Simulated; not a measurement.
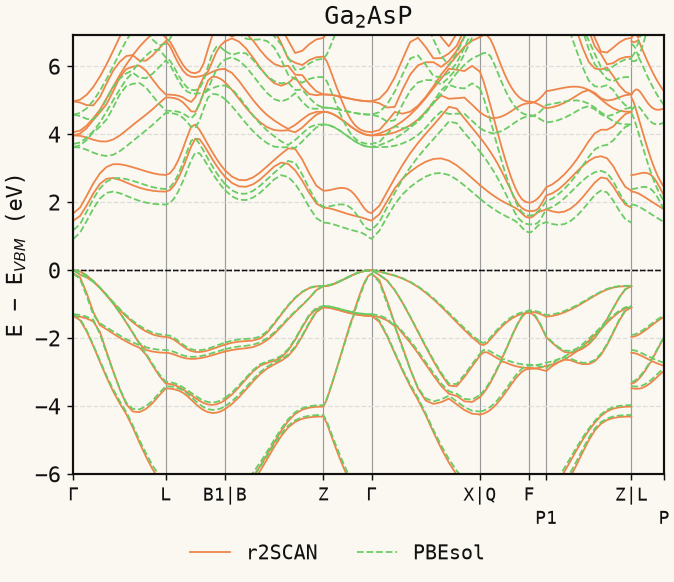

Band structures of Ga$_{2}$AsP, space group R3m, 4 atoms in the primitive cell (a = 3.930 Å, c = 19.252 Å (hexagonal axes)), by two methods on the same cell. Each is counted from its own valence-band top.

**How do the methods compare?**

r2SCAN gives a gap of 1.46 eV along the path and PBEsol gives a gap of 0.93 eV along the path. Over the top 3 filled bands the two differ by 0.05 eV on average.

Settings. r2SCAN: built-in PAW, no spin polarisation, no spin-orbit coupling, 8×8×8 k mesh, 500 eV cutoff, Fermi-Dirac smearing of 0.05 eV. PBEsol: PseudoDojo stringent (PBEsol files), no spin polarisation, no spin-orbit coupling, 8×8×8 k mesh, 1551 eV cutoff, Fermi-Dirac smearing of 0.05 eV.

In reduced coordinates of the cell that was run, L is (0.5, 0, 0), B1 is (0.5, 0.188, −0.188), B is (0.812, 0.5, 0.188), Z is (0.5, 0.5, 0.5), X is (0.344, 0, −0.344), Q is (0.656, 0.344, 0), F is (0.5, 0.5, 0), P1 is (0.656, 0.656, 0.188) and P is (0.812, 0.344, 0.344). Bands are joined in order of energy. Spin-orbit coupling is left out, which matters for As. LDA, GGA and most meta-GGA functionals understate gaps. The cell comes from a database of computed structures, and whether it is the stable form of this composition wasn't checked. r2SCAN: the PAW data sets were made with another functional.

Wall-clock times with 4 atoms in the input: r2SCAN band structure, 27 s on 2 threads of Intel Xeon Platinum 8375C (Ice Lake); PBEsol band structure, 68 s on 2 threads of AMD EPYC 9R45 (Zen 5). The times give a sense of scale, and aren't a controlled comparison. The hosts were shared with other jobs. The program was a development build.
